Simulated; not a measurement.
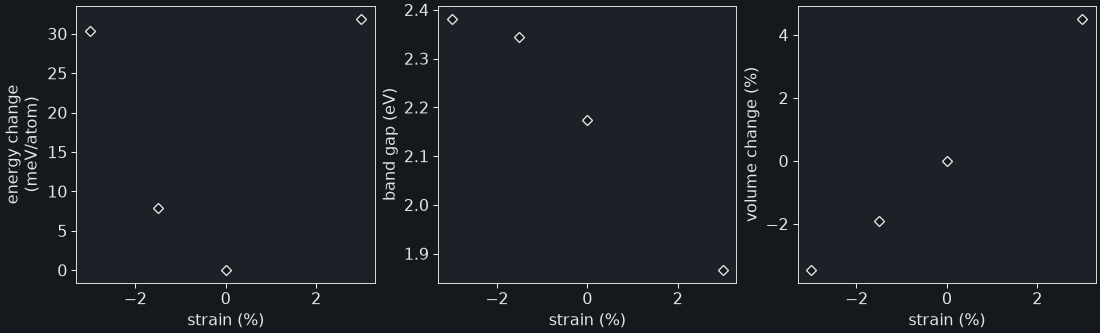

Plotted: energy change, band gap and volume change against strain for Nb₂O₅, space group C2/m (No. 12).

Structure:
```
CELL_PARAMETERS angstrom
6.43409 -1.91020 0.01018
6.43409 1.91020 0.01018
-0.05191 0.00000 3.95799
ATOMIC_POSITIONS crystal
Nb 0.85338 0.85338 0.93762
Nb 0.14662 0.14662 0.06238
O 0.85114 0.85114 0.48675
O 0.14886 0.14886 0.51325
O 0.00000 0.00000 0.00000
O 0.68485 0.68485 0.00376
O 0.31515 0.31515 0.99624
```

Computed with an electronic-structure code: energy, stress and cell of a relaxed crystal along a series of strains, atoms and what the cell freedom names relaxed within the symmetry; plane waves with PAW datasets, Γ-centred k mesh; energies extrapolated to zero smearing. Level: PBEsol, no spin polarisation.

| setting | value |
| --- | --- |
| wave cutoff | 420 eV |
| k mesh | 8×8×8 |
| occupations | Gaussian |
| smearing width | 0.02 eV |
| strain kind | biaxial in the ab plane |
| cell freedom | length and tilt of c free |

The point at strain 1.5 % is left out of the plot. What does the calculation give there?

| strain (%) | energy change (meV/atom) | band gap (eV) | volume change (%) |
| --- | --- | --- | --- |
| 1.5 | 8.04 | 2.012 | 2.16 |

Wall-clock times with 7 atoms in the input: PBEsol single point, 12 s on 2 threads of Arm Neoverse V2; PBEsol cell relaxation (4 runs), 37 to 56 s each on 2 threads of AMD EPYC 9R45 (Zen 5). The times give a sense of scale, and aren't a controlled comparison. The hosts were shared, and the program was a development build.
